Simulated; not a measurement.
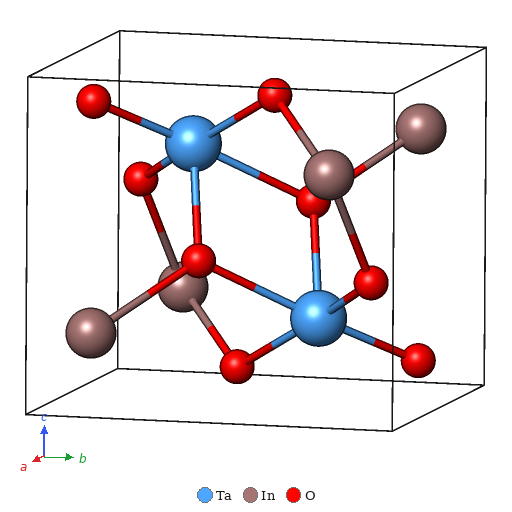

System: TaInO₄, space group P2/c (No. 13). The picture shows the conventional cell.

The given structure:
```
Ta In O
1.0
     4.83741    0.00000    0.00645
     0.00000    5.80171    0.00000
    -0.12156    0.00000    5.15980
Ta In O
2 2 8
Direct
  0.50000 0.67227 0.25000
  0.50000 0.32773 0.75000
  0.00000 0.17677 0.25000
  0.00000 0.82323 0.75000
  0.24031 0.12025 0.59949
  0.75969 0.12025 0.90051
  0.75969 0.87975 0.40051
  0.24031 0.87975 0.09949
  0.28573 0.39756 0.06394
  0.71427 0.39756 0.43606
  0.71427 0.60244 0.93606
  0.28573 0.60244 0.56394
```

Method: optical phonons of an insulator on the approach to the zone centre along x, y and z with the field of polar modes, imaginary frequencies are negative; plane waves with PAW datasets. Level: PBEsol, no spin polarisation.

- wave cutoff: 420 eV
- k mesh: 6×4×6
- occupations: fixed
- pressure: 0 GPa

Predict the polar optical modes, transverse and longitudinal, for each direction of approach to the zone centre.

Along x the polar lines lie at 177.0, 191.9, 251.6, 268.7, 281.9, 315.9, 338.3, 434.5, 465.5, 507.3, 517.7, 586.7, 762.0, 776.8 cm⁻¹; along y the polar lines lie at 148.6, 177.1, 214.5, 257.0, 329.0, 345.7, 463.6, 465.5, 487.1, 571.4, 606.6, 675.7, 794.8 cm⁻¹; along z the polar lines lie at 177.0, 180.6, 218.6, 281.9, 315.9, 385.8, 434.5, 478.6, 507.3, 575.2, 586.7, 727.2, 762.0 cm⁻¹ (lines above 2 % of the strongest).

| at | frequency (cm⁻¹) | dipole strength ((D/Å)²/amu) |
| --- | --- | --- |
| x | 105.0 | 0 |
| x | 109.3 | 0 |
| x | 136.9 | 0 |
| x | 152.7 | 0.746 |
| x | 162.3 | 0 |
| x | 177.0 | 3.82 |
| x | 177.4 | 0 |
| x | 191.9 | 5.01 |
| x | 213.1 | 0 |
| x | 251.6 | 20.1 |
| x | 263.7 | 0 |
| x | 268.7 | 5.43 |
| x | 277.9 | 0 |
| x | 281.9 | 26.4 |
| x | 286.8 | 0 |
| x | 315.9 | 3.99 |
| x | 338.3 | 35.5 |
| x | 347.5 | 0 |
| x | 393.7 | 0 |
| x | 403.6 | 0 |
| x | 434.5 | 23.2 |
| x | 465.5 | 18.7 |
| x | 473.6 | 0 |
| x | 507.3 | 27.9 |
| x | 507.9 | 0 |
| x | 517.7 | 34.8 |
| x | 586.7 | 6.35 |
| x | 630.9 | 0 |
| x | 644.7 | 0 |
| x | 668.6 | 0 |
| x | 762.0 | 5.89 |
| x | 776.8 | 95.5 |
| x | 801.4 | 0 |
| y | 105.0 | 0 |
| y | 109.3 | 0 |
| y | 136.9 | 0 |
| y | 148.6 | 4.07 |
| y | 162.3 | 0 |
| y | 177.1 | 10.9 |
| y | 177.4 | 0 |
| y | 185.2 | 0.24 |
| y | 213.1 | 0 |
| y | 214.5 | 13.7 |
| y | 257.0 | 21.4 |
| y | 263.7 | 0 |
| y | 277.9 | 0 |
| y | 286.8 | 0 |
| y | 309.0 | 0.33 |
| y | 329.0 | 31.4 |
| y | 345.7 | 3.16 |
| y | 347.5 | 0 |
| y | 393.7 | 0 |
| y | 403.6 | 0 |
| y | 463.6 | 31.5 |
| y | 465.5 | 2.17 |
| y | 473.6 | 0 |
| y | 487.1 | 38.1 |
| y | 507.9 | 0 |
| y | 571.4 | 3.78 |
| y | 606.6 | 64.6 |
(the first 60 of 99 rows)

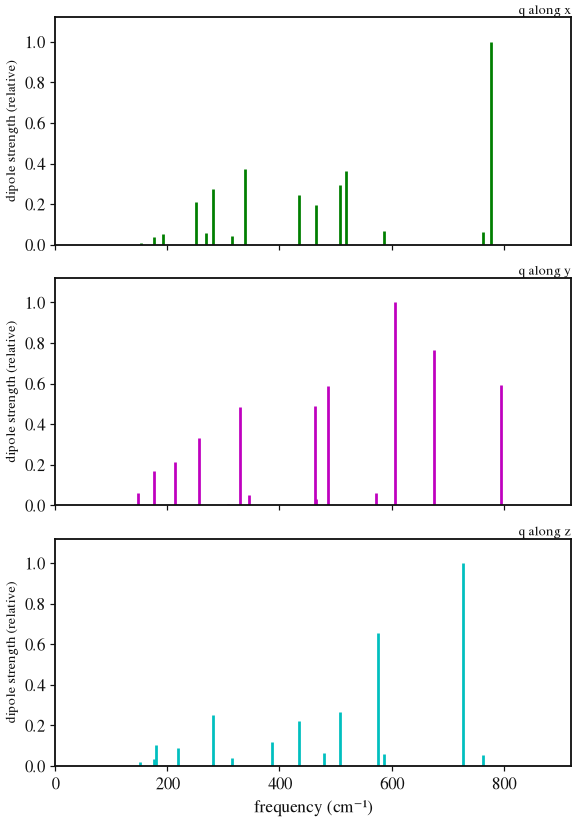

Each panel is scaled to its strongest line.

Cost: the PBEsol phonon run behind this needed 6.9 min (wall time) on 4 threads of Intel Xeon Platinum 8175M (Skylake/Cascade Lake), with a peak memory of 3.2 GiB. Command: `dft run input.yaml --threads 4 --pin off --max-ram 12288MiB --backend cpu --events-out ev --progress --plain --runs-dir out`. The host was shared, so the time is rough. The program was a development build.
